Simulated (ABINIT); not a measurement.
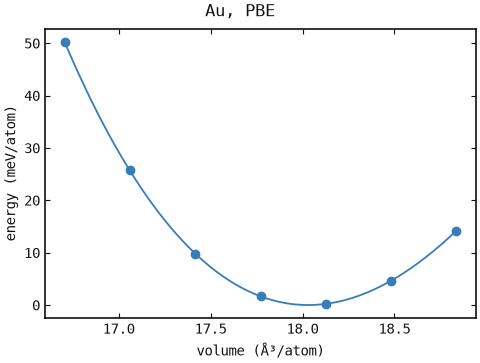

Plotted: energy against volume for Au, space group P6_3/mmc (No. 194).

Cell as given: a = 2.900 Å, b = 2.900 Å, c = 4.880 Å, α = 90.00°, β = 90.00°, γ = 120.00°; 2 atoms.

Computed with ABINIT 10.8.3: plane-wave DFT, no spin polarisation; energies at scaled volumes of the given cell, shape and fractions fixed, counted from the fit's minimum, third-order Birch-Murnaghan fit. Level: PBE.

```tsv
setting	value
k mesh	11×11×6
occupations	Fermi–Dirac
smearing width	0.05 eV
potentials	JTH PAW PBE v2.0
wave cutoff	544.2 eV
program settings	ecut fine grid 1088.46 eV
```

The numbers behind the figure:

```
volume (Å³/atom)  energy (meV/atom)
           16.70              50.29
           17.06              25.69
           17.42               9.83
           17.77               1.66
           18.13               0.22
           18.48               4.66
           18.84              14.21
```

Note: pressures at fixed basis lie under the slope of the energies; spin-orbit coupling left out, heavy elements; the atomic fractions, and in a volume scan the shape, are frozen while scaling, which makes layered, chain and framework solids too stiff.

The PBE equation of state behind this (2 atoms in its input) took 4 min on one thread of Arm Neoverse V1. Launch command: `abinit run.abi > log 2>&1`. The host was shared, so the time is rough.
